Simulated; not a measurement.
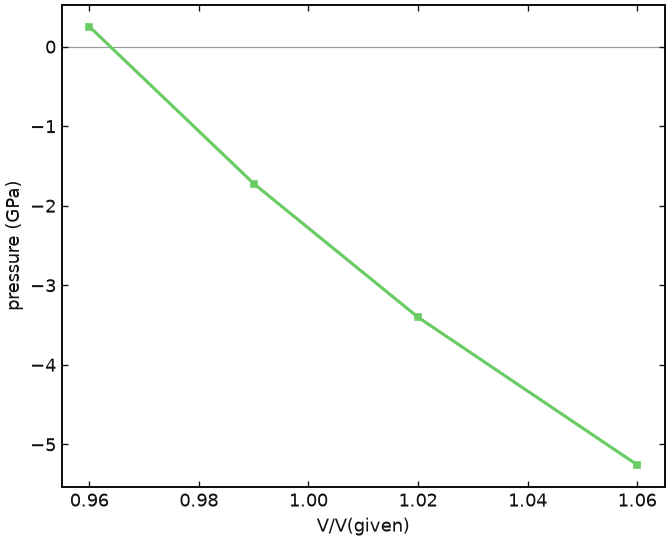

Plotted: pressure against V/V(given).

Calculation: periodic Kohn-Sham DFT of a crystal at fixed atoms, scaled to the stated factor times the given cell; pressure positive in compression, energy less spherical unpolarised free atoms. Level: PBEsol.

For which of these solids was it computed?
A. LaI₂, I4/mmm (No. 139), 35.8 Å³/atom
B. TaGa₃, I4/mmm (No. 139), 15.7 Å³/atom
C. CaGaSiH, P3m1 (No. 156), 17.3 Å³/atom

Answer. C, CaGaSiH: pressure from −5.259 GPa to 0.252 GPa. The others give: TaGa₃, pressure from −8.9 GPa to 3.4 GPa; LaI₂, pressure from −3.061 GPa to 0.441 GPa.

For CaGaSiH, limits of the calculation: small gap, it may come from the mesh; shape and atomic fractions are frozen while scaling, which makes layered, chain and framework solids too stiff.

For LaI₂, limits of the calculation: field gradient without spin-orbit coupling on heavy atoms; no gap: field gradients move with the k mesh; no spin-orbit coupling on heavy atoms; shape and atomic fractions are frozen while scaling, which makes layered, chain and framework solids too stiff.

For TaGa₃, limits of the calculation: field gradient without spin-orbit coupling on heavy atoms; no gap: field gradients move with the k mesh; no spin-orbit coupling on heavy atoms; shape and atomic fractions are frozen while scaling, which makes layered, chain and framework solids too stiff.

Timing: 12 timed runs behind this (inputs of 3 to 4 atoms) took 15 s to 3.3 min of wall time each (median 18 s), on one thread of various Intel Xeon processors. Launch command: `dft run input.yaml --threads 1 --pin off --max-ram 4096MiB --backend cpu --events-out ev --progress --plain --runs-dir out`. The hosts were shared with other jobs. The program was a development build.
